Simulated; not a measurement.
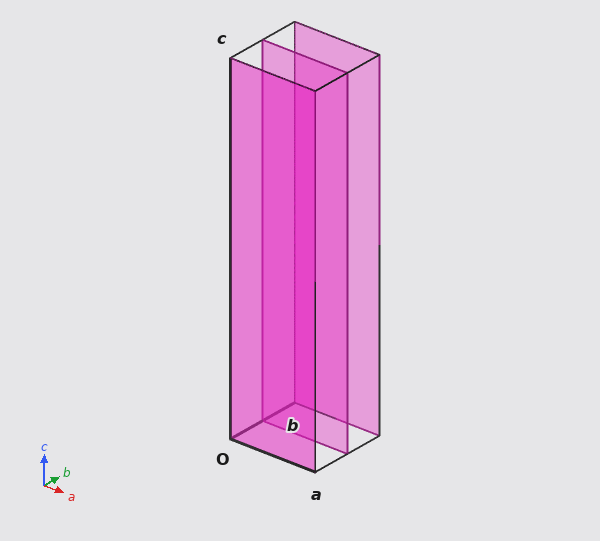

Crystal: In2O3, the geometry relaxed with the program, DFT PBE, scalar-relativistic, plane waves, PAW. Every member of one family of equally spaced planes, hx + ky + lz = a whole number, that cuts the unit cell is shaded (one member passes through the origin O). Symmetry computed with spglib at a tolerance of 0.002 Å; standard conventional cell.

a = 5.575 Å, b = 5.575 Å, c = 14.757 Å, α = 90.00°, β = 90.00°, γ = 120.00°.

Q: Index the planes.

A: (0 2 0), in four indices (0 2 −2 0); the opposite sign names the same planes. The member next to the origin meets the axes a never, b at 1/2, c never.

Q: What is the spacing?

A: d = 2.414 Å.

Q: The space group is R-3c, No. 167, hexagonal axes. How many reflections hkl are equivalent to this one (itself included), and does it occur?

A: 6 reflections are equivalent in the Laue class -3m. The reflection is systematically absent, by the centring.

Time and hardware: the PBE cell relaxation behind this (10 atoms in its input) took 61 s on one thread of Arm Neoverse V2, with a peak memory of 0.56 GiB. The host was shared with other jobs. The program was a development build.
